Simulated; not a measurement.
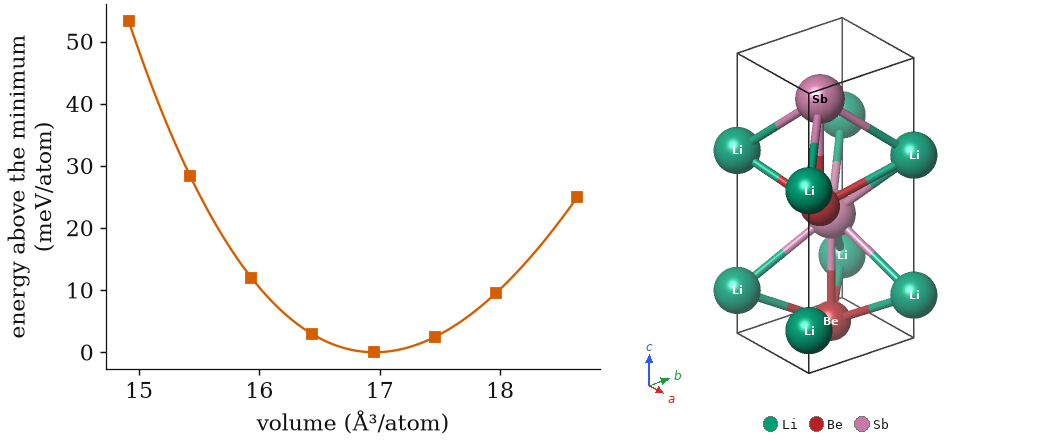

**Figure.** Energy above the minimum against volume for LiBeSb, space group P6_3mc (No. 186). The conventional cell is drawn beside the plot.

A third-order Birch–Murnaghan fit gives V0 = 16.96 Å³/atom, B0 = 56 GPa and B′ = 4.0. The energy above the minimum is 53.3 meV/atom at volume 14.915 Å³/atom and 25.0 meV/atom at 18.643 Å³/atom; the lowest computed point is at volume 16.949 Å³/atom (0.0 meV/atom), in a single well.

Calculation: third-order Birch-Murnaghan fit to density functional energies at scaled volumes of the given relaxed cell, shape and atoms relaxed at each volume (as far as symmetry leaves them free); energies count from the fitted minimum; plane waves with PAW datasets, Γ-centred k mesh. Level: PBE, no spin polarisation.

wave cutoff 420 eV; k mesh 9×9×4; occupations Gaussian; smearing width 0.02 eV.

Cell as given: a = 4.165 Å, b = 4.165 Å, c = 6.771 Å, α = 90.00°, β = 90.00°, γ = 120.00°; 6 atoms.

Keep in mind: odd k mesh can miss points on the zone edge.

One of the inputs:
```
crystal:
  lattice:
    - [4.1540002047, 0.0, 0.0]
    - [-2.0770001023, 3.5974697046, 0.0]
    - [0.0, 0.0, 6.739]
  atoms:
    - { symbol: Li, position: [0.0, 0.0, 0.159] }
    - { symbol: Li, position: [0.0, 0.0, 0.659] }
    - { symbol: Be, position: [0.3333333333, 0.6666666667, 0.0] }
    - { symbol: Be, position: [0.6666666667, 0.3333333333, 0.5] }
    - { symbol: Sb, position: [0.3333333333, 0.6666666667, 0.391] }
    - { symbol: Sb, position: [0.6666666667, 0.3333333333, 0.891] }
basis:
  ecutwfc: 420
kpoints:
  mp_grid: { grid: [9, 9, 4] }
hamiltonian:
  xc: pbe
scf:
  occupations: { method: gaussian, width: 0.02 }
output:
  forces: true
  stress: true
  eigenvalues: true
  write_density: true
  write_potential: true
  elf: true
  volumetric_format: npy
relax:
  adjacent_minimum: "off"
  f_tol: 0.005
  max_steps: 80
  cell: { stress_tol: 0.05 }
```

Run as:
```bash
dft run input.yaml --threads 1 --pin off --max-ram 2560MiB --backend cpu --events-out ev --progress --plain --runs-dir out
```

Wall times with 6 atoms in the input, where recorded: PBE cell relaxation, 26 s on one thread of Intel Xeon 6975P-C (Granite Rapids); PBE fixed-volume relaxation (7 runs), 50 s to 1.7 min each on one thread (processor not recorded). This isn't a like-for-like benchmark. Some hosts were shared, so the times are rough. The program was a development build.
